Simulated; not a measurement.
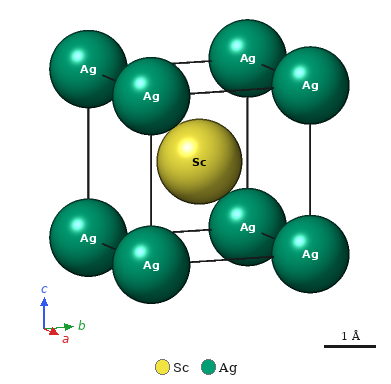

The figure gives a spheres-only picture of the atoms, viewed slightly off an axis. The conventional unit cell is outlined; an atom on or near a face, edge or corner is repeated at each equivalent position.

Question: Which compound is drawn?

Answer: ScAg. The cell holds 1 Sc, 1 Ag, counting shared atoms by their share.

Question: What lattice type does the structure have?

Answer: Primitive cubic.

Question: Identify the space group.

Answer: Pm-3m (No. 221), with Sc on 1b and Ag on 1a.

Question: What structure family is shown?

Answer: Caesium chloride (CsCl, B2) type.

It goes back to a structure listed in the Materials Project. Earlier steps of the study may have refined or changed the cell and positions. The program was used for an electronic-structure calculation on it.

Timing: the run behind this (2 atoms in its input) took 4.3 s of wall time on one thread (processor not recorded). The program was a development build.
